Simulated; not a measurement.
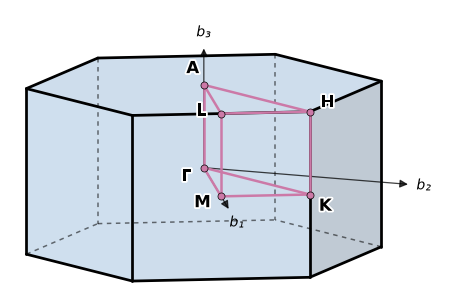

The figure shows the first Brillouin zone with its special points and a band path. Crystal: IrOs, the input geometry of an electronic-structure calculation (not necessarily at equilibrium). The drawing is computed from the coordinates (standard cell, symmetry found to 0.002 Å).

Labels and path follow the convention of Hinuma et al. (2017), as computed by seekpath; the arrows show the directions of the reciprocal primitive vectors b₁, b₂, b₃.

Question: What lattice type do the shape and the labels point to?

Answer: A primitive hexagonal lattice (hP; extended symbol hP2). The zone is a hexagonal prism in its combinatorial type: 8 faces (6 with 4 edges, 2 with 6 edges), 18 edges, 12 vertices.

Question: In which order does the conventional band path visit the special points?

Answer: Γ–M–K–Γ–A–L–H–A | L–M | H–K

The PBEsol single point behind this (2 atoms in its input) took 7 s on one thread (processor not recorded). The program was a development build.
